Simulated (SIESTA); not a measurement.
System: HfSeS (space group P3m1).

Calculation (SIESTA 5.4.2): DFT in numerical atomic orbitals with pseudopotentials, no spin polarisation; energies at scaled volumes of the given cell, shape and fractions fixed, counted from the fit's minimum, third-order Birch-Murnaghan fit. All runs: no spin polarisation.

- k mesh: 8×8×5
- occupations: Fermi–Dirac
- smearing width: 0.05 eV
- potentials: PseudoDojo 0.4 standard, converted to PSML, two zetas on semicore shells

What does the calculation give for the energy against volume, with one curve for each functional? The cases: PBEsol; LDA.

The fitted equilibrium volumes, smallest first, are LDA 23.941, PBEsol 24.629 Å³/atom. The fitted bulk moduli, smallest first, are PBEsol 88.6, LDA 95.2 GPa.

PBEsol:
```csv
volume (Å³/atom),energy (meV/atom)
23.37,19.62
23.86,6.88
24.36,0.88
24.86,0.59
25.36,5.61
25.85,15.47
26.35,29.59
```

LDA:
```csv
volume (Å³/atom),energy (meV/atom)
23.37,4.28
23.86,0.07
24.36,2.12
24.86,9.77
25.36,22.45
25.85,39.62
26.35,60.85
```

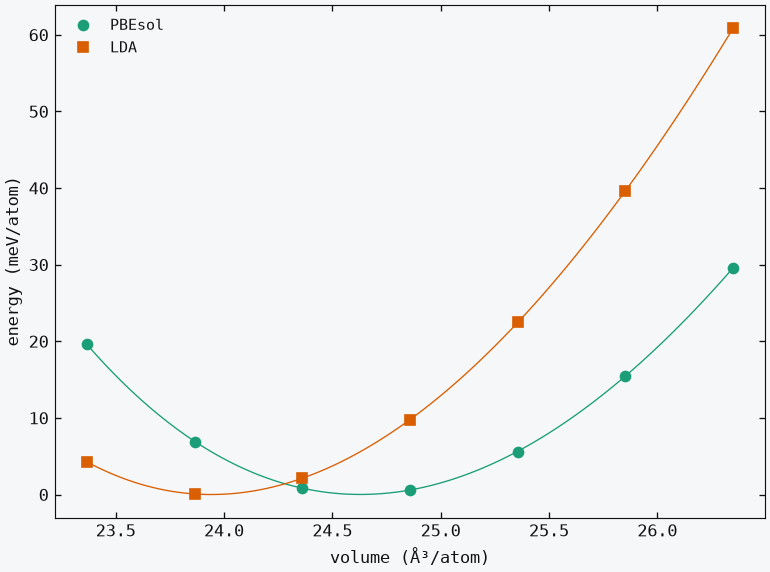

Keep in mind: mulliken charges of long orbitals; short basis over semicore shells; the atomic fractions, and in a volume scan the shape, are frozen while scaling, which makes layered, chain and framework solids too stiff.

Wall times with 3 atoms in the input: PBEsol single point (7 runs), 55 to 61 s each; LDA single point (7 runs), 68 to 75 s each; PBEsol equation of state, 6.9 min; LDA equation of state, 8.4 min. They ran on one thread of Arm Neoverse V1 or Intel Xeon 6975P-C (Granite Rapids). Each time covers all that its run computed. The hosts were shared with other jobs, which can slow a run.
